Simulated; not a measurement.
# What a change does: single-point calculation on P

System: P (P-1, 2 atoms in the cell).
Method of run A: DFT PBEsol, scalar-relativistic, plane waves, PAW, no spin polarisation.

The structure derives from a Materials Project entry. Text and figures count atoms from 1; the logs count them from 0 in places.

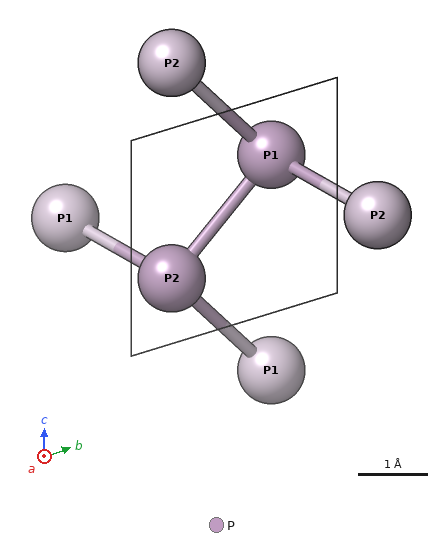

The structure (ball-and-stick view of the cell of the calculation, set on other vectors, along the a axis; neighbours outside the cell are drawn fainter; atoms are numbered from 1 in the order of the input). An atom can appear more than once, as a periodic image.

**Input, run A**
```yaml
crystal:
  lattice:
    - [-1.6915100431, 2.5151650373, 1.8589441358]
    - [1.6915100431, -2.5151650373, 1.8589441358]
    - [1.6915100431, 2.5151650373, -1.8589441358]
  atoms:
    - { symbol: P, position: [0.6804475436, -0.0900867861, 0.6451244716] }
    - { symbol: P, position: [0.19669089, 0.94669089, 0.25] }
basis:
  ecutwfc: 420
kpoints:
  mp_grid: { grid: [18, 18, 18] }
hamiltonian:
  xc: pbesol
scf:
  occupations: { method: gaussian, width: 0.15 }
output:
  forces: true
  stress: true
  eigenvalues: true
```

Command:
```bash
dft run input.yaml --threads 1 --pin off --max-ram 2560MiB --backend cpu --events-out ev --progress --plain --runs-dir out
```

Hardware: 1 thread of Intel Xeon (Sapphire Rapids), 32 GiB of memory available, shared host.

**Output, shortened to warnings, some set-up lines, iterations and results (run A)**
```
Basis set: ecut = 420 eV, 607 PW (Γ), exchange–correlation on 48×48×48 points (8 copies of the dense FFT grid, shifted against one another)
Symmetry: 2 space group operations
k-points: 2920 of 5832
Initial density: superposition of atomic densities (neutral atoms: chi_scale 0, normalization atom), corrected by the library's trained network
[...]
SCF iter   1: F=—  HF=-1480.026681 eV  |F-HF|=—  |Δ(HF+E_count)|=         —  Δρ=1.93e-3  dr2=1.01e-3  ethr=1.77e-3  ⟨swp⟩=6.2  Hψ=223983  notcnv=0
SCF iter   2: F=—  HF=-1480.026268 eV  |F-HF|=—  |Δ(HF+E_count)|=   4.13e-4  Δρ=1.02e-3  dr2=2.56e-4  ethr=1.01e-5  ⟨swp⟩=2.0  Hψ=61647  notcnv=0
SCF iter   3: F=—  HF=-1480.026266 eV  |F-HF|=—  |Δ(HF+E_count)|=   2.77e-6  Δρ=2.66e-4  dr2=3.05e-5  ethr=2.56e-6  ⟨swp⟩=2.0  Hψ=41033  notcnv=0
SCF iter   4: F=—  HF=-1480.026255 eV  |F-HF|=—  |Δ(HF+E_count)|=   1.10e-5  Δρ=7.52e-5  dr2=2.35e-6  ethr=3.05e-7  ⟨swp⟩=2.1  Hψ=37068  notcnv=0
SCF iter   5: F=-1480.026253 eV  HF=-1480.026253 eV  |F-HF|=4.10e-8  |Δ(HF+E_count)|=   1.15e-6  Δρ=1.26e-5  dr2=5.89e-8  ethr=2.35e-8  ⟨swp⟩=2.4  Hψ=39041  notcnv=0
SCF iter   6: F=-1480.026253 eV  HF=-1480.026253 eV  |F-HF|=1.38e-8  |Δ(HF+E_count)|=   1.44e-8  Δρ=7.09e-6  dr2=1.97e-8  ethr=5.89e-10  ⟨swp⟩=5.1  Hψ=161982  notcnv=0
SCF 1 converged in 6 iterations: F = -1480.026253 eV  dr2 = 1.97e-8
SCF converged after 6 iterations
Free energy (F): -1480.026253 eV
Harris-Foulkes:  -1480.026253 eV  (|F-HF|=1.38e-8)
Internal energy: -1480.021221 eV  (E = F + TS)
E sigma→0 (E₀):  -1480.023737 eV
Entropy (-TS):   -0.005032 eV (-2.516 meV/atom)
Fermi energy:    9.842561 eV
--- Per-component energies (eV) ---
  E_band       = 32.166442
  E_kinetic    = 140.026224
  E_local      = -66.245702  (includes V_loc(G=0)·N_el)
  E_nonlocal   = 67.257253
  E_hartree    = 14.017184
  E_xc         = -122.239876
  E_vxc        = -121.800323  (∫ρ·V_xc dr)
  E_paw        = -1107.993977  (= ΣΔE_a)
  E_vpaw       = -15.105052  (= ΣTr[D̂ρ^β])
  E_aug_tail   = 0.000007  (compensation charges beyond the density's cutoff)
  E_ewald      = -404.934526
  E_core_change = 0.092192  (= ΣΔE_core)
  E_smearing   = -0.005032  (= −TS)
  E_closure    = 0.000000  (closes the sum)
  Σ components = -1480.026253   (vs F -1480.026253, Δ=0.00e0)
--- Forces (eV/Å), atoms counted from 1 ---
  atom   1  P      0.26202355    -0.01789908     0.06246030
  atom   2  P     -0.26202355     0.01789908    -0.06246030
  max |Σ_I F_I| component: 0.00e0 eV/Å
--- Stress (GPa, compression-positive) ---
        2.251957       3.073088      -0.811294
        3.073088      -6.491950      -1.662252
       -0.811294      -1.662253     -10.918934
  P = ⅓ Tr σ = -5.0530 GPa (-50.530 kbar)
```

Run B used a changed input.

**The two runs side by side**

| quantity | run A | run B |
| --- | --- | --- |
| outcome | converged | converged |
| free energy per atom (eV) | −740.0131 | −739.7353 |
| energy per atom, smearing taken to zero (eV) | −740.0119 | −739.7341 |
| gap on the mesh (eV) | 0.00 | 0.00 |
| pressure (GPa) | −5.05 | 12.19 |
| largest force (eV/Å) | 0.270 | 4.006 |
| SCF iterations | 6 | 6 |
| irreducible k-points | 2920 | 865 |
| plane waves at Γ | 607 | 607 |
| wall time (shared host) | 34 s | 10 s |

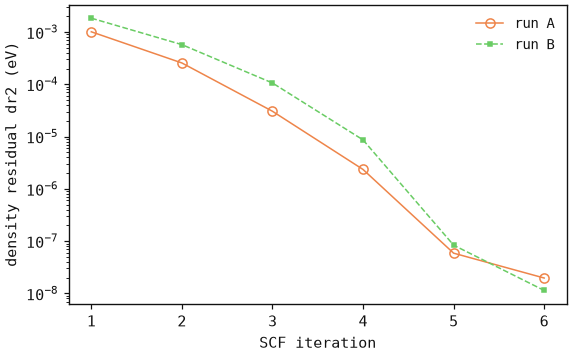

Convergence of the two runs: density residual dr2 against the SCF iteration. Run A takes 6 iterations in all, and run B takes 6.

What was changed in the input?

The change (lines with − go, lines with + come):
```diff
-    - { symbol: P, position: [0.6804475436, -0.0900867861, 0.6451244716] }
+    - { symbol: P, position: [0.884000077, 0.134000077, 0.75] }
```

With the same functional and potentials, run B lies 277.9 meV per atom higher. The pressure goes from −5.05 to 12.19 GPa. The largest force goes from 0.270 to 4.006 eV/Å. The number of SCF iterations is the same. The irreducible k-points go from 2920 to 865. On the same kind of shared host run B took about 0.3 times as long.

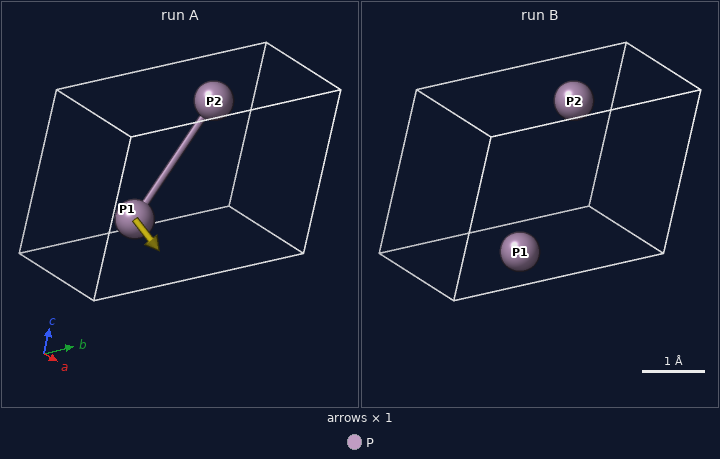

The two input geometries at one scale (ball-and-stick view of the reduced cell, seen slightly off an axis). The yellow arrows on the first give the shifts of the atoms relative to the cell, at true length. The largest move is that of P1, 0.67 Å. The lattice vectors keep their values. Among the contacts that change: P1–P2 2.461 → 3.064 Å.

**Output, shortened to warnings, some set-up lines, iterations and results (run B)**
```
Basis set: ecut = 420 eV, 607 PW (Γ), exchange–correlation on 48×48×48 points (8 copies of the dense FFT grid, shifted against one another)
Symmetry: 8 space group operations
k-points: 865 of 5832
Initial density: superposition of atomic densities (neutral atoms: chi_scale 0, normalization atom), corrected by the library's trained network
[...]
SCF iter   1: F=—  HF=-1479.470260 eV  |F-HF|=—  |Δ(HF+E_count)|=         —  Δρ=2.68e-3  dr2=1.84e-3  ethr=1.77e-3  ⟨swp⟩=6.7  Hψ=70588  notcnv=0
SCF iter   2: F=—  HF=-1479.470425 eV  |F-HF|=—  |Δ(HF+E_count)|=   1.65e-4  Δρ=1.52e-3  dr2=5.74e-4  ethr=1.84e-5  ⟨swp⟩=2.5  Hψ=17823  notcnv=0
SCF iter   3: F=—  HF=-1479.470587 eV  |F-HF|=—  |Δ(HF+E_count)|=   1.63e-4  Δρ=4.78e-4  dr2=1.06e-4  ethr=5.74e-6  ⟨swp⟩=2.3  Hψ=12259  notcnv=0
SCF iter   4: F=—  HF=-1479.470550 eV  |F-HF|=—  |Δ(HF+E_count)|=   3.76e-5  Δρ=1.44e-4  dr2=8.65e-6  ethr=1.06e-6  ⟨swp⟩=2.2  Hψ=11337  notcnv=0
SCF iter   5: F=—  HF=-1479.470545 eV  |F-HF|=—  |Δ(HF+E_count)|=   4.40e-6  Δρ=1.79e-5  dr2=8.38e-8  ethr=8.65e-8  ⟨swp⟩=2.4  Hψ=12229  notcnv=0
SCF iter   6: F=-1479.470545 eV  HF=-1479.470545 eV  |F-HF|=7.03e-9  |Δ(HF+E_count)|=   1.45e-8  Δρ=6.26e-6  dr2=1.14e-8  ethr=8.38e-10  ⟨swp⟩=5.5  Hψ=50205  notcnv=0
SCF 1 converged in 6 iterations: F = -1479.470545 eV  dr2 = 1.14e-8
SCF converged after 6 iterations
Free energy (F): -1479.470545 eV
Harris-Foulkes:  -1479.470545 eV  (|F-HF|=7.03e-9)
Internal energy: -1479.465979 eV  (E = F + TS)
E sigma→0 (E₀):  -1479.468262 eV
Entropy (-TS):   -0.004567 eV (-2.283 meV/atom)
Fermi energy:    9.782533 eV
--- Per-component energies (eV) ---
  E_band       = 27.954349
  E_kinetic    = 145.201628
  E_local      = -87.463353  (includes V_loc(G=0)·N_el)
  E_nonlocal   = 68.674696
  E_hartree    = 20.378542
  E_xc         = -123.846423
  E_vxc        = -123.789844  (∫ρ·V_xc dr)
  E_paw        = -1108.409257  (= ΣΔE_a)
  E_vpaw       = -15.425668  (= ΣTr[D̂ρ^β])
  E_aug_tail   = 0.000007  (compensation charges beyond the density's cutoff)
  E_ewald      = -394.094010
  E_core_change = 0.092192  (= ΣΔE_core)
  E_smearing   = -0.004567  (= −TS)
  E_closure    = 0.000000  (closes the sum)
  Σ components = -1479.470545   (vs F -1479.470545, Δ=0.00e0)
--- Forces (eV/Å), atoms counted from 1 ---
  atom   1  P      0.00000000     0.00000000    -4.00639467
  atom   2  P      0.00000000     0.00000000     4.00639467
  max |Σ_I F_I| component: 0.00e0 eV/Å
--- Stress (GPa, compression-positive) ---
       22.796733       0.000000       0.000000
        0.000000      -2.670567       0.000000
        0.000000       0.000000      16.439258
  P = ⅓ Tr σ = 12.1885 GPa (121.885 kbar)
```
